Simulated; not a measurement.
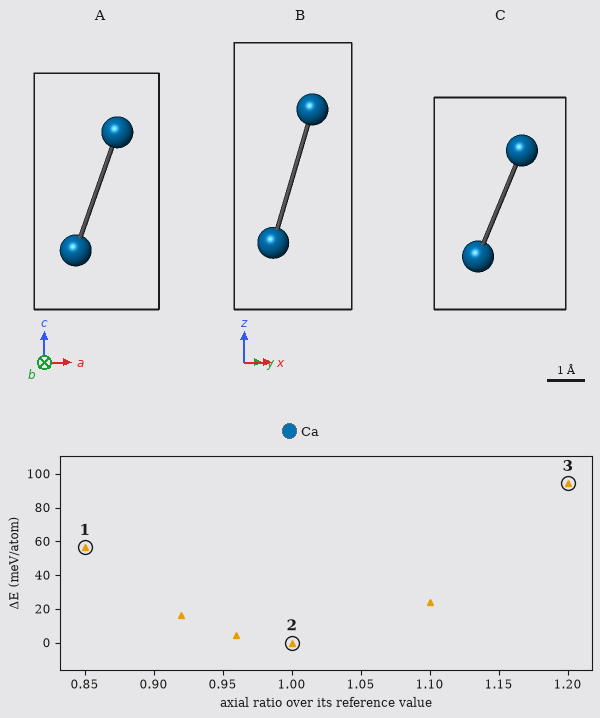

Crystalline Ca (P6_3/mmc): the ratio of the cell's length along z to its lengths across, counted as 1 for the reference, is changed at fixed volume (a c/a path), with the atoms kept at their fractional coordinates. x, y and z are the Cartesian axes of the input. The frames are shuffled; the numbered points of the plot belong to them. Style: ball-and-stick. Shown: the cell of the calculation, repeated 1 × 2 × 1 with one cell outlined, along the b axis.

All numbers below come from DFT PBE, scalar-relativistic, plane waves, PAW. Set-up: plane-wave cutoff 420 eV; k-point mesh 15 × 15 × 8; occupations gaussian; smearing width 0.15 eV; no spin polarisation. Energies (free energies at the smearing named) are counted from the cell as listed in its source, which wasn't relaxed.

> Match the frames to the points.

Point 1 is frame C (the relative ratio 0.85, 56.4 meV/atom); 2 is frame A (the relative ratio 1.00, 0.0 meV/atom); 3 is frame B (the relative ratio 1.20, 94.3 meV/atom). Of the computed points the lowest is at the relative ratio 1.00, 0.0 meV/atom. The unrelaxed reference is under a pressure of −0.8 GPa. The distortion keeps the space group P6_3/mmc. At the relative ratio 1.20 the cell of the drawing goes a 3.980 → 3.745 Å, b 3.980 → 3.745 Å, c 6.520 → 7.363 Å.

Run times: 6 of the runs behind this (PBE single point; inputs of 2 atoms) took 3.1 to 4.5 s of wall time each (median 3.8 s), on one thread (processor not recorded). Launch command: `dft run input.yaml --threads 1 --pin off --max-ram 1228MiB --backend cpu --events-out ev --progress --plain --runs-dir out`. The program was a development build.
